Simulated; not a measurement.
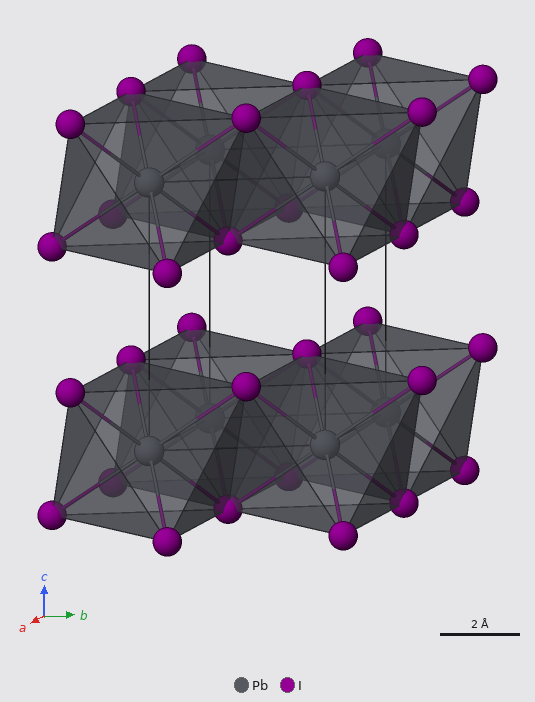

Figure 1. The structure as given in the input (polyhedral view of the cell of the calculation, seen slightly off an axis; polyhedra are completed across the faces of the cell). An atom can appear more than once, as a periodic image.

PbI$_{2}$: band-structure calculation

System: PbI$_{2}$ (P-3m1, 3 atoms in the cell).
Method: DFT, PBEsol, all-electron LAPW, scalar-relativistic, no spin polarisation.

The structure derives from an entry of the Crystallography Open Database. It belongs to a series of runs on one base structure; here: volume scaled by 1.01.

## The program's output
```
LAPW: plane waves up to 6.806 Å⁻¹, error target 1.0e-3 eV per atom; small_component_spin mean_spin; I in spheres of 1.564 Å, 25 of its electrons in bands, Dirac shells []; Pb in spheres of 1.661 Å, 36 of its electrons in bands, Dirac shells [] (how accurate: hamiltonian.pseudopotentials.lapw.basis_error, Limitations)
Engine: dft, x86_64-unknown-linux-gnu
Pseudopotentials: kind: all_electron
Pseudopotential: Pb, LAPW, valence charge 36, lapw/all_electron/scalar/gaussian/Pb, Koelling and Harmon's equation, gaussian nucleus
Pseudopotential: I, LAPW, valence charge 25, lapw/all_electron/scalar/gaussian/I, Koelling and Harmon's equation, gaussian nucleus
Functional definition: PBEsol
  exchange = pbesol_x
  correlation = pbesol_c
Crystal: 3 atoms, lattice volume = 126.619 Å³
Basis set: ecut = 176.4648664123313 eV, 651 PW (Γ), exchange–correlation at level 2
Bands: 52, of which v1, the nominal top of the filled ones, is band 43 counted from 1 (42 counted from 0)
Symmetry: 12 space group operations
Space group: P-3m1 (ITA 164), of the structure as read, at distance tolerance 5.0e-5 Å
k-points: 40 of 320
Non-local potential: Pb, projectors of the file, none
Non-local potential: I, projectors of the file, none
Initial density: superposition of atomic densities (chi_scale 0.1, normalization cell, long waves kept (reshape's long-wave potential 0.13 eV rms))
Initial wavefunctions: plane waves of lowest kinetic energy (no species holds an atomic orbital)
Functional: x = pbesol(κ = 0.804, μ = 0.12345679012345678), c = pbesol(β = 0.046)
iter 1 solved again at ethr=6.52e-4 eV; its pass at ethr=1.00e-1 eV (dr2=5.61e-1 eV) is discarded
SCF iter   1: F=—  HF=-955039.743923 eV  |F-HF|=—  |Δ(HF+E_count)|=         —  Δρ=1.19e-2  dr2=5.60e-1  ethr=6.52e-4  ⟨swp⟩=2.6  Hψ=12930  notcnv=0
preconditioner: auto → Resta (q_TF=auto, 2.558 Å⁻¹)  ε∞=2.4  [insulator: Δε(μ)=2.490 eV  Ē_g=14.893 eV  σ=0.020 eV  W_gap=1.00  n_scr=34 (ndim 8)  ℏωp=17.5 eV  f_vac=0.247  D(μ)=0.00/eV (n_scr^D=0)  ε∞_Penn≈2.4]
SCF iter   2: F=—  HF=-955039.581791 eV  |F-HF|=—  |Δ(HF+E_count)|=   1.62e-1  Δρ=5.28e-3  dr2=6.65e-2  ethr=6.51e-4  ⟨swp⟩=3.0  Hψ=6544  notcnv=0  defer=1
SCF iter   3: F=—  HF=-955039.576759 eV  |F-HF|=—  |Δ(HF+E_count)|=   5.03e-3  Δρ=2.71e-3  dr2=1.94e-2  ethr=7.74e-5  ⟨swp⟩=2.0  Hψ=6439  notcnv=0
iter 4 solved again at ethr=9.20e-7 eV; its pass at ethr=2.25e-5 eV (dr2=7.92e-4 eV) is discarded
SCF iter   4: F=—  HF=-955039.577870 eV  |F-HF|=—  |Δ(HF+E_count)|=   1.11e-3  Δρ=5.68e-4  dr2=7.93e-4  ethr=9.20e-7  ⟨swp⟩=2.0  Hψ=10639  notcnv=0
SCF iter   5: F=—  HF=-955039.577921 eV  |F-HF|=—  |Δ(HF+E_count)|=   5.12e-5  Δρ=1.01e-4  dr2=1.73e-5  ethr=9.20e-7  ⟨swp⟩=2.1  Hψ=6097  notcnv=0
SCF iter   6: F=—  HF=-955039.577923 eV  |F-HF|=—  |Δ(HF+E_count)|=   1.64e-6  Δρ=4.35e-5  dr2=4.49e-6  ethr=2.01e-8  ⟨swp⟩=3.0  Hψ=6308  notcnv=0
SCF iter   7: F=—  HF=-955039.577924 eV  |F-HF|=—  |Δ(HF+E_count)|=   9.88e-7  Δρ=1.81e-5  dr2=6.34e-7  ethr=5.22e-9  ⟨swp⟩=3.0  Hψ=6232  notcnv=0
SCF iter   8: F=-955039.577926 eV  HF=-955039.577926 eV  |F-HF|=1.24e-7  |Δ(HF+E_count)|=   1.80e-6  Δρ=5.75e-6  dr2=8.56e-8  ethr=7.37e-10  ⟨swp⟩=3.0  Hψ=6400  notcnv=0
SCF 1 converged in 8 iterations: F = -955039.577926 eV  dr2 = 8.56e-8
```

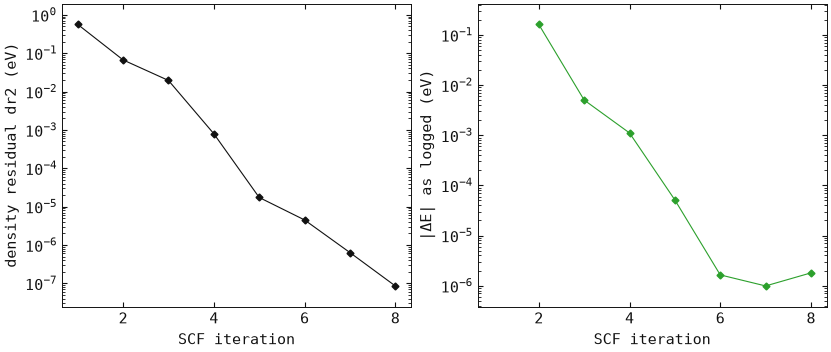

Figure 2. Convergence of the self-consistent field: density residual dr2 and size of the energy change against the SCF iteration. The residual falls at every step.

```
NSCF: frozen V_eff on 41 k-points
SCF converged after 8 iterations
Free energy (F): -955039.577926 eV
Harris-Foulkes:  -955039.577926 eV  (|F-HF|=1.24e-7)
Internal energy: -955039.577926 eV  (E = F + TS)
E sigma→0 (E₀):  -955039.577926 eV
Fermi energy:    8.101309 eV
--- Per-component energies (eV) ---
  E_band       = -5206.751546
  E_kinetic    = 1064419.380385
  E_xc         = -20144.202228
  E_electrostatic = -1999314.756083  (all electrons and nuclei)
  E_smearing   = -0.000000  (= −TS)
  E_closure    = 0.000000  (closes the sum)
  E_atoms      = -955030.282256  (free atoms, spherical and without spin; not in F)
  Σ components = -955039.577926   (vs F -955039.577926, Δ=0.00e0)
  Basis errors (estimates in eV, not in F): energy 4.6e-4 per atom: plane waves 4.2e-4 (2.3e-4 summed), levels above the bands 4.1e-168, relativity 1.1e-8, radial functions 4.0e-5, core shells 6.2e-9; eigenvalues (radial functions only) 3.8e-5; not estimated: angular momenta, meshes, grids; target (lapw.basis_error) 1.0e-3; muffin-tin radii I 1.564 Å, Pb 1.661 Å
--- Forces (eV/Å), atoms counted from 1 ---
  atom   1  Pb    -0.00000000    -0.00000000     0.00000000
  atom   2  I     -0.00000000     0.00000000    -0.03963559
  atom   3  I      0.00000000    -0.00000000     0.03963559
  max |Σ_I F_I| component: 1.05e-30 eV/Å
--- Stress (GPa, compression-positive) ---
       -0.253832      -0.000000      -0.000000
       -0.000000      -0.253832       0.000000
       -0.000000       0.000000      -0.110467
  P = ⅓ Tr σ = -0.2060 GPa (-2.060 kbar)
--- Band table (eV; the first three rows and the last of 40) ---
  k-point 0: bands = ["-166.8166", "-166.8166", "-131.7055", "-120.7583", "-120.7562", "-120.7562", "-120.7549", "-120.7539", "-120.7539", "-120.7535", "-113.8823", "-113.8823", "-113.8802", "-113.8802", "-113.8802", "-113.8802", "-73.4974", "-73.4946", "-73.4946", "-36.7961", "-36.7961", "-36.7957", "-36.7957", "-36.7949", "-36.7948", "-36.7933", "-36.7933", "-36.7933", "-36.7933", "-9.0052", "-9.0052", "-8.9900", "-8.9819", "-8.9819", "-5.1567", "-4.4266", "0.1342", "5.8825", "6.0467", "6.0467", "6.1379", "6.1379", "6.3503", "9.4284", "10.3562", "10.3562", "13.2720", "14.4532", "14.7921", "14.9094", "14.9094", "15.7268"]
  k-point 1: bands = ["-166.8166", "-166.8166", "-131.7055", "-120.7583", "-120.7562", "-120.7562", "-120.7549", "-120.7539", "-120.7539", "-120.7535", "-113.8823", "-113.8823", "-113.8802", "-113.8802", "-113.8802", "-113.8802", "-73.4974", "-73.4946", "-73.4946", "-36.7961", "-36.7961", "-36.7957", "-36.7957", "-36.7949", "-36.7948", "-36.7934", "-36.7934", "-36.7933", "-36.7933", "-9.0052", "-9.0052", "-8.9900", "-8.9819", "-8.9819", "-5.1128", "-4.4914", "0.1973", "5.5402", "5.9772", "5.9772", "6.2222", "6.2222", "6.6812", "9.3404", "10.2907", "10.2907", "13.4079", "14.2107", "14.6380", "14.6380", "15.3708", "16.0603"]
  k-point 2: bands = ["-166.8166", "-166.8166", "-131.7055", "-120.7583", "-120.7562", "-120.7562", "-120.7549", "-120.7539", "-120.7539", "-120.7535", "-113.8823", "-113.8823", "-113.8802", "-113.8802", "-113.8802", "-113.8802", "-73.4974", "-73.4946", "-73.4946", "-36.7960", "-36.7960", "-36.7957", "-36.7957", "-36.7949", "-36.7949", "-36.7934", "-36.7934", "-36.7933", "-36.7933", "-9.0052", "-9.0052", "-8.9900", "-8.9819", "-8.9819", "-5.0150", "-4.6220", "0.3017", "5.2121", "5.9208", "5.9208", "6.3031", "6.3031", "6.9976", "9.1949", "10.1887", "10.1887", "13.3842", "14.3693", "14.3693", "14.7057", "15.4681", "15.8787"]
  k-point 39: bands = ["-166.8166", "-166.8166", "-131.7055", "-120.7583", "-120.7562", "-120.7562", "-120.7549", "-120.7539", "-120.7539", "-120.7535", "-113.8823", "-113.8823", "-113.8802", "-113.8802", "-113.8802", "-113.8802", "-73.4974", "-73.4946", "-73.4946", "-36.7961", "-36.7960", "-36.7959", "-36.7958", "-36.7947", "-36.7947", "-36.7933", "-36.7933", "-36.7932", "-36.7932", "-9.0330", "-9.0161", "-8.9826", "-8.9759", "-8.9753", "-4.3820", "-4.3365", "-0.4221", "3.9847", "4.2173", "4.5873", "6.1207", "6.2695", "6.8567", "10.3750", "10.5537", "11.1609", "13.6412", "14.2428", "15.0013", "15.4859", "15.9798", "16.1948"]
```

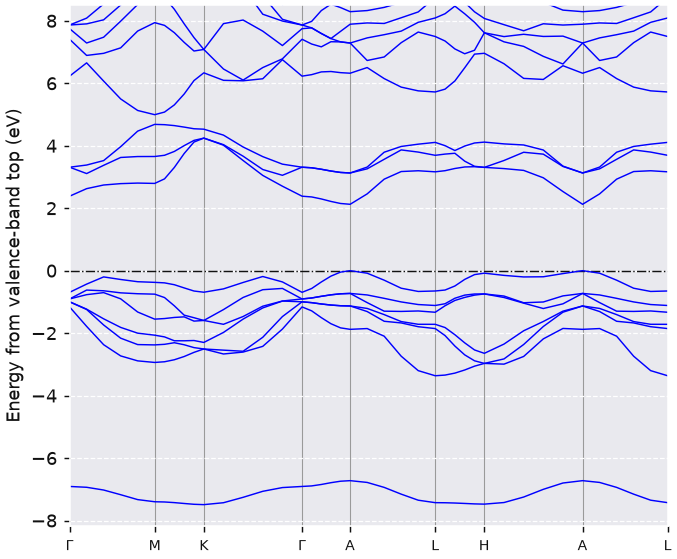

Figure 3. Band structure along Γ–M–K–Γ–A–L–H–A–L, with energies from the valence-band top. There is a gap of 2.13 eV on this path, direct, at A.

This output came from the following input.

## The input
```yaml
crystal:
  lattice:
    - [4.5701348635, 0.0, 0.0]
    - [-2.2850674318, 3.9578528905, 0.0]
    - [0.0, 0.0, 7.0001795723]
  atoms:
    - { symbol: Pb, position: [0.0, 0.0, 0.0] }
    - { symbol: I, position: [0.3333333333, 0.6666666667, 0.265] }
    - { symbol: I, position: [0.6666666667, 0.3333333333, 0.735] }
kpoints:
  mp_grid: { grid: [8, 8, 5] }
  band_path:
    path:
      - [0.0, 0.0, 0.0]
      - [0.5, 0.0, 0.0]
      - [0.3333333333, 0.3333333333, 0.0]
      - [0.0, 0.0, 0.0]
      - [0.0, 0.0, 0.5]
      - [0.5, 0.0, 0.5]
      - [0.3333333333, 0.3333333333, 0.5]
      - [0.0, 0.0, 0.5]
      - [0.5, 0.0, 0.5]
    npoints: 5
scf:
  occupations: { method: fermi_dirac, width: 0.02 }
hamiltonian:
  xc: pbesol
  pseudopotentials: { kind: all_electron, lapw: { basis_error: 0.001 } }
output:
  forces: true
  stress: true
  eigenvalues: true
```

Launch command:
```bash
dft run input.yaml --threads 1 --pin off --max-ram 4096MiB --backend cpu --events-out ev --progress --plain --runs-dir out
```

## Summary

- outcome: converged
- space group (tolerance 0.01 Å): P-3m1 (164)
- electrons in bands: 86
- free energy: −955039.5779 eV
- Fermi energy: 8.101 eV
- gap on the k-point mesh: 2.20 eV
- pressure: −0.21 GPa
- largest force (length of the vector): 0.040 eV/Å
- hardware: 1 thread of AMD EPYC (Zen 3), 32 GiB of memory available, shared host
- wall time: 30 s
- peak memory: 0.49 GiB

## Remarks

Spin–orbit coupling is left out, which matters for Pb.
